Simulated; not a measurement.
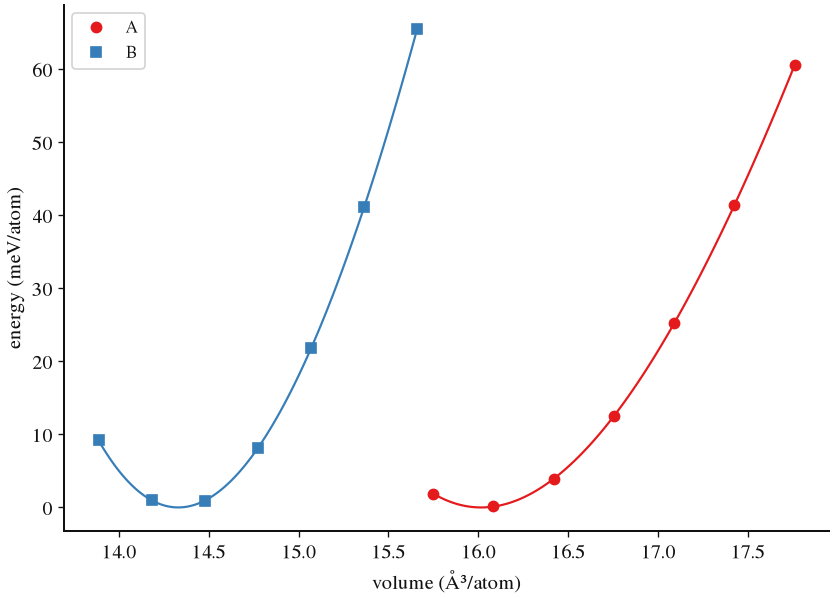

The figure compares two calculations of the energy against volume, each curve from its own zero. The first is for AlPt, space group Pm-3m (No. 221).

The cell holds 2 atoms.

Calculation: all-electron LAPW DFT, no spin polarisation; energies at scaled volumes of the given cell, shape and fractions fixed, counted from the fit's minimum, third-order Birch-Murnaghan fit. Level: PBEsol.

k mesh 9×9×9; occupations Fermi–Dirac; smearing width 0.05 eV; potentials all electron LAPW, scalar relativistic; program settings basis error eV/atom 0.0005.

In the second, Pt is replaced by Au on all its sites, which gives AlAu in the same structure.

Which of A and B is the second calculation, and what did the change do?

A. The equilibrium volume rises from 14.33 to 16.02 Å³/atom (+12 %) and the bulk modulus falls from 202 to 131 GPa (−35 %).

For both, limits of the calculation: spin-orbit coupling left out, heavy elements.

V0 and the bulk modulus come from third-order Birch–Murnaghan fits.

Of two timed runs behind this (PBEsol equation of state; inputs of 2 atoms), the shorter took 70 s of wall time and the longer 80 s, on one thread of Arm Neoverse V1. The hosts were shared with other jobs. The program was a development build.
